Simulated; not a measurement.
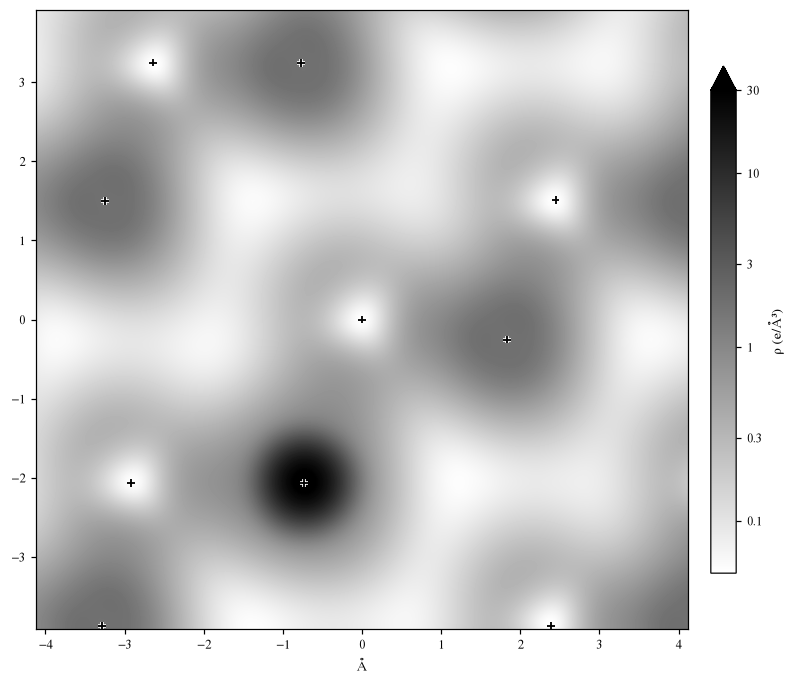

The valence pseudo-density on a plane through atoms (crosses mark nuclei in the plane).

The calculation used an electronic-structure code, DFT PBEsol, scalar-relativistic, plane waves, PAW.

Candidates:
A. Si$_{16}$C$_{15}$N (cell charge +1, with a compensating background) (cell with a defect), a = 7.55 Å, b = 7.55 Å, c = 7.55 Å, α = 109.47°, β = 109.47°, γ = 109.47°. 
B. Si$_{16}$AsC$_{15}$ (cell charge +1, with a compensating background) (cell with a defect), a = 7.55 Å, b = 7.55 Å, c = 7.55 Å, α = 109.47°, β = 109.47°, γ = 109.47°. 
C. Si$_{16}$PC$_{15}$ (cell charge +1, with a compensating background) (cell with a defect), a = 7.55 Å, b = 7.55 Å, c = 7.55 Å, α = 109.47°, β = 109.47°, γ = 109.47°. 

Q: Which system is this?

A: Candidate B: Si$_{16}$AsC$_{15}$ on the (011̄) plane of the calculation cell, which holds Si, As and C. Si–C (1.85 Å): ρ at the midpoint is about 0.92 e/Å³. Si–As (2.19 Å): ρ at the midpoint is about 0.79 e/Å³.

Time and hardware: 3 timed runs behind this (PBEsol relaxation; inputs of 32 atoms) took 3.3 to 5.2 s of wall time each, on 8 threads of AMD EPYC 7B13 (Zen 3). The hosts were shared with other jobs. The program was a development build.
